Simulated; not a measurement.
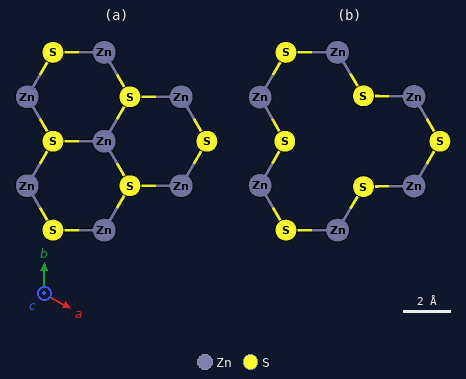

Left: perfect ZnS. Right: the same region with one point defect, after relaxing the atoms in a supercell of 16 sites. Style: ball-and-stick. Shown: the atoms within 5.1 Å of one point, in a slice 4.2 Å thick across the line of sight, along the c axis.

Computed with DFT PBE, scalar-relativistic, plane waves, PAW. Settings: plane-wave cutoff 420 eV; k-point mesh 1 × 1 × 1; occupations gaussian; smearing width 0.01 eV; collinear spin. The cell is small and the k-mesh coarse, so the numbers are rough. The axes drawn are those of the host's conventional cell.

Which defect is it?

Answer. A zinc atom is taken out (a vacancy).

The charge state of the cell is 0.

How does the lattice respond?

Answer. Around the empty Zn site the host had 4 S at 2.36 Å; after relaxation the nearest atoms are 4 S at 2.17 to 2.41 Å. Of the host's atoms, a sulfur atom moves furthest from its site, by 0.19 Å. The cell's net moment is 2.00 μB. Relaxing the atoms from the host's sites lowers the energy by 0.14 eV. At a tolerance of 0.02 Å the relaxed supercell has space group P3m1.

Wall times, where recorded: PBE single point (16 atoms), 2.6 s on 4 threads of Intel Xeon at 2.5 GHz (Skylake/Cascade Lake); PBE relaxation (15 atoms), 5.9 s on 4 threads of Arm Neoverse V2. This isn't a like-for-like benchmark. The machines were shared with other jobs. The program was a development build.
